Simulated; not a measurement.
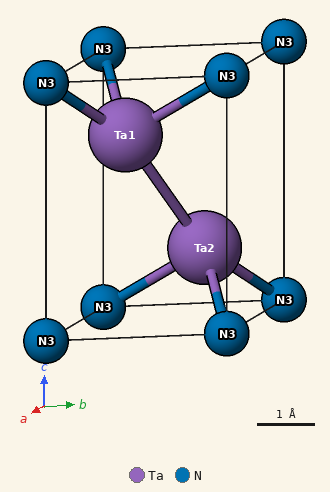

**Figure 1.** The structure (ball-and-stick view of the cell of the calculation, seen slightly off an axis; atoms are numbered from 1 in the order of the input). An atom can appear more than once, as a periodic image.

# Mending a single-point calculation on Ta2N

System: Ta2N (3 atoms in the cell).
Method of the first run: DFT, PBE, plane waves, PAW.

The structure derives from a Materials Project entry. Text and figures count atoms from 1; the logs count them from 0 in places.

### Input file, the first run
```yaml
crystal:
  lattice:
    - [3.2561970584, 0.0, 0.0]
    - [-1.6280985292, 2.8199493723, 0.0]
    - [0.0, 0.0, 4.6377955592]
  atoms:
    - { symbol: ta, position: [0.6666666667, 0.3333333333, 0.7449050322] }
    - { symbol: Ta, position: [0.3333333333, 0.6666666667, 0.2550949678] }
    - { symbol: "N", position: [0.0, 0.0, 0.0] }
basis:
  ecutwfc: 420
kpoints:
  mp_grid: { grid: [18, 18, 10] }
hamiltonian:
  xc: pbe
scf:
  occupations: { method: gaussian, width: 0.15 }
  max_iter: 80
output:
  forces: true
  eigenvalues: true
  stress: true
```

Command:
```bash
dft run input.yaml --threads 2 --pin off --max-ram 5120MiB --backend cpu --events-out ev --progress --plain --runs-dir out
```

Hardware: 2 threads of Intel Xeon @ 2.90GHz (Ice Lake), 192 GiB of memory available, shared host.

### Output (the first run)
```
Error: YAML parse error: error: line 7 column 17: `ta` is not an element symbol (H … Og, case-exact)
 --> <input>:7:17
  |
5 |     - [0.0, 0.0, 4.6377955592]
6 |   atoms:
7 |     - { symbol: ta, position: [0.6666666667, 0.3333333333, 0.7449050322] }
  |                 ^ `ta` is not an element symbol (H … Og, case-exact)
8 |     - { symbol: Ta, position: [0.3333333333, 0.6666666667, 0.2550949678] }
9 |     - { symbol: "N", position: [0.0, 0.0, 0.0] }
  |
```

> Diagnose this run and give a change of the input that cures it.

This input holds a deliberate fault: an unknown element (`crystal.atoms[0].symbol`). The program refused the input: “YAML parse error: error: line 7 column 17: `ta` is not an element symbol (H … Og, case-exact) --> <input>:7:17 | 5 | - [0.0, 0.0, 4.6377955592] 6 | atoms: 7 | - { symbol: ta, position: [0.6666666667, 0.3333333333, 0.7449050322] } | ^ `ta` is not an element symbol (H … Og, case-exact) 8 | - { symbol: Ta, position: …”

A run of the same system that converges differs from this input as follows (lines with − go, lines with + come):
```diff
-    - { symbol: ta, position: [0.6666666667, 0.3333333333, 0.7449050322] }
+    - { symbol: Ta, position: [0.6666666667, 0.3333333333, 0.7449050322] }
-  max_iter: 80
```

### Output, shortened to warnings, some set-up lines, iterations and results (the second run)
```
Basis set: ecut = 420 eV, 831 PW (Γ), exchange–correlation on 48×48×64 points (8 copies of the dense FFT grid, shifted against one another)
Symmetry: 12 space group operations
k-points: 330 of 3240
Initial density: superposition of atomic densities (neutral atoms: chi_scale 0, normalization atom), corrected by the library's trained network
[...]
SCF iter   1: F=—  HF=-20250.673518 eV  |F-HF|=—  |Δ(HF+E_count)|=         —  Δρ=5.07e-3  dr2=1.18e-2  ethr=1.77e-3  ⟨swp⟩=5.0  Hψ=29076  notcnv=0
SCF iter   2: F=—  HF=-20250.672562 eV  |F-HF|=—  |Δ(HF+E_count)|=   9.56e-4  Δρ=3.32e-3  dr2=6.37e-3  ethr=3.79e-5  ⟨swp⟩=1.1  Hψ=9282  notcnv=0
SCF iter   3: F=—  HF=-20250.671710 eV  |F-HF|=—  |Δ(HF+E_count)|=   8.52e-4  Δρ=9.04e-4  dr2=7.28e-4  ethr=2.05e-5  ⟨swp⟩=2.0  Hψ=8846  notcnv=0
SCF iter   4: F=—  HF=-20250.671555 eV  |F-HF|=—  |Δ(HF+E_count)|=   1.55e-4  Δρ=2.08e-4  dr2=1.44e-5  ethr=2.35e-6  ⟨swp⟩=2.1  Hψ=9264  notcnv=0
SCF iter   5: F=—  HF=-20250.671571 eV  |F-HF|=—  |Δ(HF+E_count)|=   1.64e-5  Δρ=6.36e-5  dr2=2.63e-6  ethr=4.64e-8  ⟨swp⟩=2.1  Hψ=10199  notcnv=0
SCF iter   6: F=—  HF=-20250.671571 eV  |F-HF|=—  |Δ(HF+E_count)|=   4.43e-7  Δρ=1.89e-5  dr2=1.74e-7  ethr=8.49e-9  ⟨swp⟩=2.2  Hψ=8963  notcnv=0
SCF iter   7: F=-20250.671571 eV  HF=-20250.671571 eV  |F-HF|=1.13e-9  |Δ(HF+E_count)|=   7.73e-9  Δρ=3.75e-6  dr2=4.01e-9  ethr=3.23e-10  ⟨swp⟩=4.9  Hψ=23477  notcnv=0
SCF 1 converged in 7 iterations: F = -20250.671571 eV  dr2 = 4.01e-9
SCF converged after 7 iterations
Free energy (F): -20250.671571 eV
Harris-Foulkes:  -20250.671571 eV  (|F-HF|=1.13e-9)
Internal energy: -20250.659158 eV  (E = F + TS)
E sigma→0 (E₀):  -20250.665364 eV
Entropy (-TS):   -0.012413 eV (-4.138 meV/atom)
Fermi energy:    18.633043 eV
--- Per-component energies (eV) ---
  E_band       = -205.705310
  E_kinetic    = 859.608166
  E_local      = -1294.445391  (includes V_loc(G=0)·N_el)
  E_nonlocal   = 72.952635
  E_hartree    = 442.328656
  E_xc         = -496.582806
  E_vxc        = -483.985833  (∫ρ·V_xc dr)
  E_paw        = -16919.889759  (= ΣΔE_a)
  E_vpaw       = -244.493127  (= ΣTr[D̂ρ^β])
  E_aug_tail   = 0.000396  (compensation charges beyond the density's cutoff)
  E_ewald      = -2914.631054
  E_smearing   = -0.012413  (= −TS)
  E_closure    = 0.000000  (closes the sum)
  Σ components = -20250.671571   (vs F -20250.671571, Δ=0.00e0)
--- Forces (eV/Å), atoms counted from 1 ---
  atom   1  Ta     0.00000000     0.00000000     0.91266069
  atom   2  Ta     0.00000000    -0.00000000    -0.91266069
  atom   3  N      0.00000000     0.00000000     0.00000000
  max |Σ_I F_I| component: 1.11e-16 eV/Å
--- Stress (GPa, compression-positive) ---
      -17.612644       0.000000       0.000000
        0.000000     -17.612644      -0.000000
        0.000000      -0.000000       3.674139
  P = ⅓ Tr σ = -10.5170 GPa (-105.170 kbar)
```

### The two runs side by side

```tsv
quantity	the first run	the second run
outcome	refused	converged
free energy per atom (eV)	–	−6750.2239
gap on the mesh (eV)	–	0.00
pressure (GPa)	–	−10.52
volume per atom (Å³)	–	14.20
largest force (eV/Å)	–	0.913
SCF iterations	–	7
irreducible k-points	–	330
plane waves at Γ	–	831
```

Notes on the second run: Spin–orbit coupling is left out, which matters for Ta. The cell holds an odd number of electrons but the run has no spin polarisation.
